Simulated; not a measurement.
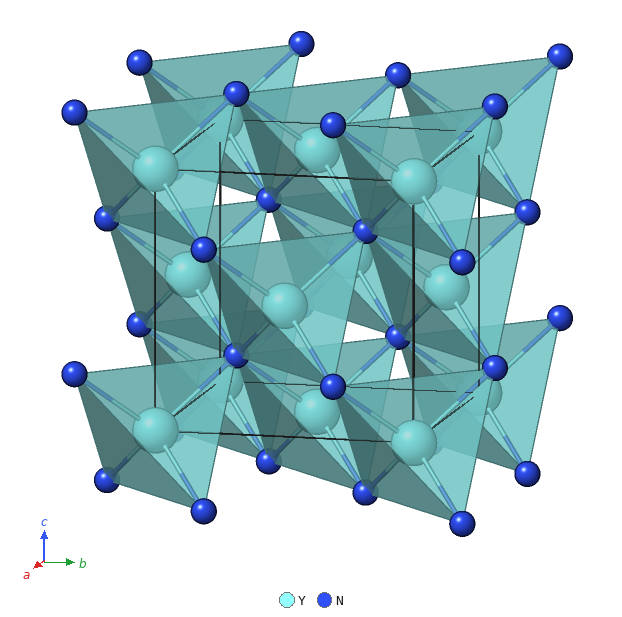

YN, zinc blende type, space group F-43m (No. 216), a = 5.296 Å, b = 5.296 Å, c = 5.296 Å, α = 90.00°, β = 90.00°, γ = 90.00°. Shown here is a polyhedral view of the crystal, taken slightly off an axis. Thin lines show the conventional unit cell, with boundary atoms drawn in all their periodic places. A few atoms beyond the faces are included. This one geometry was run with six functionals. The cell is a structure listed in the Materials Project. It needn't be the stable form of this composition.

Alike in all runs: unnamed code; potentials built-in PAW; cutoff 420 eV; k mesh 5 × 5 × 5 on the run's cell of 2 atoms; occupations fermi-dirac, width 0.05 eV; no spin polarisation; no spin-orbit coupling.

```tsv
level	pressure (GPa)	gap (eV)
PBEsol0	-5.1	3.62
PBE0	-2.7	3.70
HSE03	?	?
B3LYP	0.2	3.58
HSE06	-2.8	3.01
HSEsol	-5.0	2.92
```

What does HSE03 give?

Pressure -2.7 GPa; gap 2.81 eV. That is level with PBE0 in pressure.

Order the levels by the equilibrium volume that these pressures point to, smallest first.

PBEsol0 (-5.1 GPa), HSEsol (-5.0 GPa), HSE06 (-2.8 GPa), PBE0 and HSE03 (-2.7 GPa), B3LYP (0.2 GPa). A higher pressure at one volume points to a larger equilibrium volume, as long as the bulk moduli are alike; rows a few tenths of a GPa apart can't be told apart.

Gaps are the least found on the k-mesh or band path.

Caveat: the k mesh misses the band edges, so the gap on the mesh is wider than the one along the path; rows whose functional differs from that of their potentials carry a shift in pressure and volume, which can reorder them.

Time and hardware: 6 timed runs behind this (inputs of 2 atoms) needed 25 to 86 s of wall time each (median 34 s), on 2 threads of AMD EPYC 7R13 (Zen 3) or Arm Neoverse V1, plus one NVIDIA H100 GPU for 5 of the runs. Among them: B3LYP band structure, 25 s on one NVIDIA H100 GPU, with 2 threads; PBEsol0 band structure, 86 s on 2 threads. This isn't a like-for-like benchmark. The hosts were shared, and the program was a development build.
